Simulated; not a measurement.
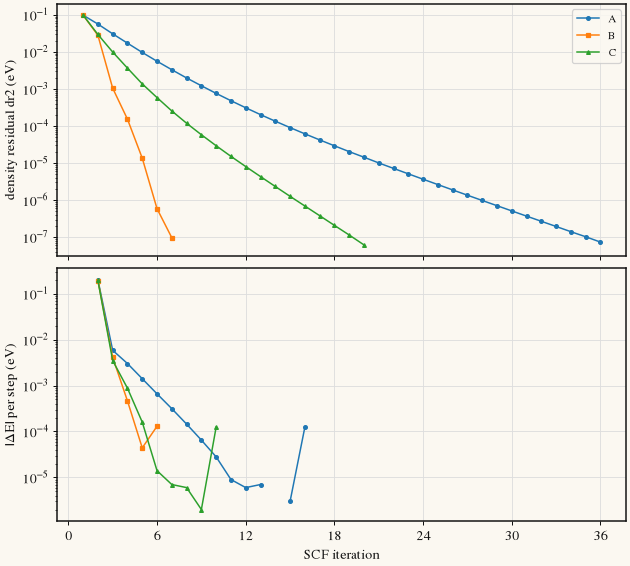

Several SCF runs on one cell, each with SCF settings of its own.
System: Ca2Sb (I4mm, 6 atoms in the cell).
Method: DFT, r2SCAN, PAW, plane waves, scalar-relativistic; cutoff 500 eV, 5×5×7 k-mesh, Gaussian smearing of 0.1 eV.
All start from atomic densities corrected by a trained network.

A: linear mixing, beta 0.4, Kerker
B: default SCF settings
C: linear mixing, beta 0.7, Kerker

### Which runs converged, and in how many iterations?

Run B converged in 7 iterations. Run C converged in 20 iterations. Run A converged in 36 iterations.

### Which setting needs the fewest iterations here?

Run B (default SCF settings), with 7 against 20 for the next.

The converged runs agree in energy within 1 meV per atom.

Cost: 3 timed runs behind this (inputs of 6 atoms) took 32 to 97 s of wall time each, on 2 threads of Arm Neoverse V2. The hosts were shared, so the times are rough. The program was a development build.
